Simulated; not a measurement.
Run report: C, single-point calculation (part 3 of 3)

The same run, continued: C (slab, 20 atoms in the cell); DFT, PBEsol, plane waves, PAW, no spin polarisation; cutoff 420 eV, 14×3×1 k-mesh, Gaussian smearing of 0.1 eV. The structure derives from an entry of the Crystallography Open Database.

Geometry of the input (Å; fractional positions):
```
2.4589  0.0000  0.0000
-1.2295  11.1573  0.0000
0.0000  0.0000  24.6876
C  0.9233  0.8465  0.3038
C  0.5868  0.1737  0.3232
C  0.4253  0.8506  0.3325
C  0.0889  0.1777  0.3519
C  0.4293  0.8587  0.3899
C  0.0929  0.1858  0.4093
C  0.9314  0.8628  0.4186
C  0.5949  0.1899  0.4380
C  0.9354  0.8708  0.4760
C  0.5990  0.1980  0.4953
C  0.4375  0.8749  0.5047
C  0.1010  0.2020  0.5240
C  0.4415  0.8830  0.5620
C  0.1050  0.2101  0.5814
C  0.9435  0.8870  0.5907
C  0.6071  0.2142  0.6101
C  0.9476  0.8951  0.6481
C  0.6111  0.2222  0.6675
C  0.4496  0.8992  0.6768
C  0.1132  0.2263  0.6962
```

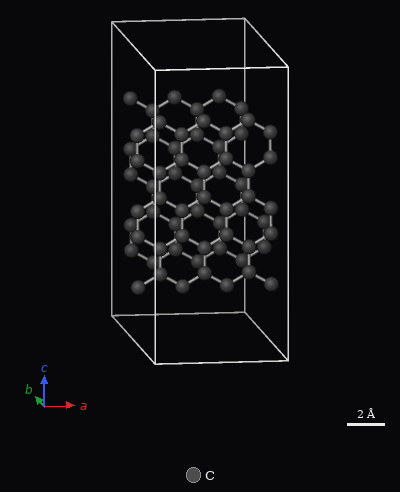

Fig. 1: The structure (ball-and-stick view of the 3 repeat of the cell, with the vacuum cut short, seen slightly off an axis). An atom can appear more than once, as a periodic image.

Log, continued
```
--- Per-component energies (eV) ---
  E_band       = -888.331499
  E_kinetic    = 1789.721328
  E_local      = -37563.432680  (includes V_loc(G=0)·N_el)
  E_nonlocal   = 550.741977
  E_hartree    = 17819.301065
  E_xc         = -941.707268
  E_vxc        = -1169.263792  (∫ρ·V_xc dr)
  E_paw        = -1906.276158  (= ΣΔE_a)
  E_vpaw       = -134.691398  (= ΣTr[D̂ρ^β])
  E_aug_tail   = 0.000155  (compensation charges beyond the density's cutoff)
  E_efield     = 0.000000  (sawtooth field / dipole correction)
  E_vefield    = 0.000000  (∫n·V_field dr)
  E_ewald      = 15331.566476
  E_core_change = 0.422010  (= ΣΔE_core)
  E_smearing   = -0.085351  (= −TS)
  E_closure    = -0.000000  (closes the sum)
  Σ components = -4919.748447   (vs F -4919.748447, Δ=0.00e0)
--- Forces (eV/Å), atoms counted from 1 ---
  atom   1  C      0.00001496     0.18193590     1.98686119
  atom   2  C      0.00001980     0.06683387     1.94759398
  atom   3  C     -0.00001328    -0.14820416    -2.90491269
  atom   4  C     -0.00001566    -0.20176815    -2.91992150
  atom   5  C      0.00000722     0.03026573     1.03377820
  atom   6  C      0.00000691     0.08656572     1.06330814
  atom   7  C     -0.00001211    -0.01346112    -0.28914443
  atom   8  C     -0.00001225    -0.01811771    -0.30388028
  atom   9  C      0.00000850     0.01875417     0.23383687
  atom  10  C      0.00000831     0.01148834     0.23602326
  atom  11  C     -0.00000833    -0.01148904    -0.23602525
  atom  12  C     -0.00000852    -0.01875439    -0.23383366
  atom  13  C      0.00001223     0.01811700     0.30388156
  atom  14  C      0.00001209     0.01346030     0.28914299
  atom  15  C     -0.00000693    -0.08656620    -1.06330515
  atom  16  C     -0.00000722    -0.03026676    -1.03378328
  atom  17  C      0.00001562     0.20176749     2.91990320
  atom  18  C      0.00001326     0.14820629     2.90493473
  atom  19  C     -0.00001979    -0.06683378    -1.94757720
  atom  20  C     -0.00001492    -0.18193711    -1.98687891
  max |Σ_I F_I| component: 3.62e-6 eV/Å
--- Stress (GPa, compression-positive) ---
       -0.016759      -0.000106      -0.000010
       -0.000106      -0.095274      -0.026348
       -0.000010      -0.026347       0.118917
  P = ⅓ Tr σ = 0.0023 GPa (0.023 kbar)
--- Band table (eV; the first three rows and the last of 22) ---
  k-point 0: bands = ["-21.9169", "-21.8351", "-21.2012", "-21.1268", "-20.0798", "-20.0155", "-18.6073", "-18.5541", "-17.0912", "-17.0500", "-14.3411", "-14.3171", "-11.9655", "-11.9486", "-10.3089", "-9.6642", "-9.4629", "-9.3950", "-9.3863", "-8.8702", "-8.7750", "-8.7623", "-8.2194", "-8.0980", "-8.0865", "-7.6887", "-7.1357", "-7.1261", "-6.9374", "-6.9308", "-6.7341", "-6.2922", "-6.1794", "-6.1722", "-5.6661", "-5.6612", "-5.4850", "-5.1701", "-2.8145", "-2.6967", "-2.6798", "-2.5637", "-0.0730", "0.1909", "1.0077", "1.8477", "1.9682", "2.2428", "2.8062", "3.0723", "3.3765", "3.4664", "3.5091", "3.8371", "3.8463", "4.2216", "4.2499", "4.4150", "4.4342", "4.4929"]
  k-point 1: bands = ["-21.9169", "-21.8351", "-21.2012", "-21.1268", "-20.0798", "-20.0155", "-18.6073", "-18.5541", "-17.0912", "-17.0500", "-14.3411", "-14.3171", "-11.9655", "-11.9486", "-10.3082", "-9.6648", "-9.4625", "-9.3950", "-9.3863", "-8.8709", "-8.7748", "-8.7622", "-8.2189", "-8.0978", "-8.0864", "-7.6894", "-7.1356", "-7.1261", "-6.9374", "-6.9309", "-6.7335", "-6.2928", "-6.1794", "-6.1722", "-5.6662", "-5.6611", "-5.4844", "-5.1707", "-2.8134", "-2.6956", "-2.6807", "-2.5648", "-0.0706", "0.1886", "1.2528", "1.9802", "2.0680", "2.0844", "2.2378", "2.9034", "2.9831", "3.4940", "3.6170", "3.7829", "3.8509", "4.1275", "4.2283", "4.5614", "4.6095", "4.6222"]
  k-point 2: bands = ["-21.8261", "-21.7447", "-21.1111", "-21.0372", "-19.9912", "-19.9273", "-18.5216", "-18.4688", "-17.0117", "-16.9709", "-14.2723", "-14.2488", "-11.9203", "-11.9043", "-10.1990", "-9.5569", "-9.4121", "-9.4014", "-9.3505", "-9.1620", "-9.1472", "-8.7645", "-8.4919", "-8.4786", "-8.1128", "-7.5849", "-7.5152", "-7.5047", "-7.0603", "-7.0582", "-6.6281", "-6.5123", "-6.5071", "-6.1879", "-6.0325", "-6.0265", "-5.3749", "-5.0611", "-2.7830", "-2.6989", "-2.6513", "-2.5688", "-0.0906", "0.1495", "1.1326", "1.9417", "1.9720", "2.1815", "2.9252", "3.1479", "3.4932", "3.6188", "3.6397", "3.8748", "3.9413", "4.2585", "4.3609", "4.4695", "4.5631", "4.6160"]
  k-point 21: bands = ["-17.6183", "-17.6168", "-17.5601", "-17.5598", "-17.0317", "-17.0199", "-16.9905", "-16.9778", "-15.6143", "-15.6049", "-15.5782", "-15.5730", "-14.3912", "-14.3906", "-14.3552", "-14.3550", "-13.2624", "-13.2607", "-13.2356", "-13.2349", "-10.6312", "-10.6254", "-10.6188", "-10.6140", "-9.4466", "-9.4445", "-9.4377", "-9.4315", "-5.4066", "-5.4024", "-5.1277", "-4.9899", "-4.9470", "-4.9234", "-4.8894", "-4.7669", "-3.0730", "-3.0726", "-3.0704", "-3.0695", "-1.9338", "-1.9272", "-1.9001", "-1.8994", "-0.5783", "-0.5043", "-0.3619", "-0.2818", "0.0612", "0.1510", "0.2084", "0.3021", "5.6966", "5.7048", "5.7983", "5.8112", "6.9108", "7.2052", "7.4792", "7.5519"]
```

Results in brief

| quantity | value |
| --- | --- |
| outcome | converged |
| electrons treated | 80 |
| free energy | −4919.7484 eV |
| Fermi energy | −2.753 eV |
| gap on the k-point mesh | none (metallic) |
| largest force (length of the vector) | 2.927 eV/Å |
| hardware | 2 threads of AMD EPYC (Zen 5), 32 GiB of memory available, shared host |
| wall time | 36 s (CPU time 71 s) |
| peak memory | 1.2 GiB |

Notes

Settings noted for this run: scf.mixing.preconditioner set to kerker. The program warns: the k-point mesh lowers the symmetry that the run can use.
